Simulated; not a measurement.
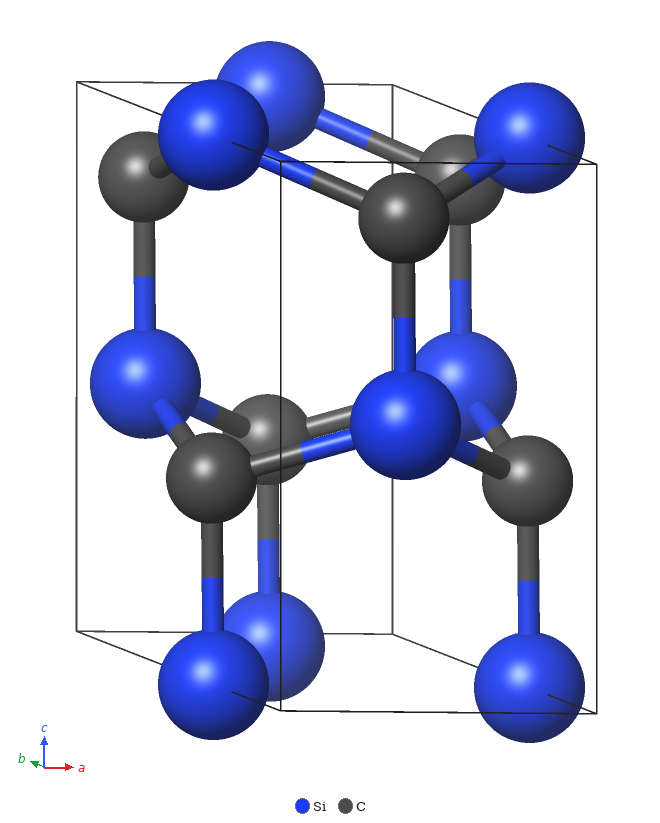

View slightly off an axis, drawn as a ball-and-stick model. The edges of the conventional unit cell are marked.

The cell is given by a = 3.092 Å, b = 5.355 Å, c = 5.083 Å, α = 90.00°, β = 93.43°, γ = 90.00°.

**What is the formula unit?**

SiC. The cell holds 4 Si, 4 C, counting shared atoms by their share.

**Identify the Bravais lattice.**

Base-centred monoclinic.

**What space-group symmetry does the structure have?**

Cc (No. 9), with Si on 4a and C on 4a.

**What extended units do the bonds make?**

The bonds build a three-dimensional framework.

The initial geometry was a structure listed in the Materials Project. The cell was then strained or its atoms displaced on purpose. It was run through an electronic-structure code as a DFT input.

The run behind this (4 atoms in its input, 2 SCF iterations) took 18 s on one thread of Arm Neoverse V2, with a peak memory of 0.41 GiB. The host was shared with other jobs. The program was a development build.
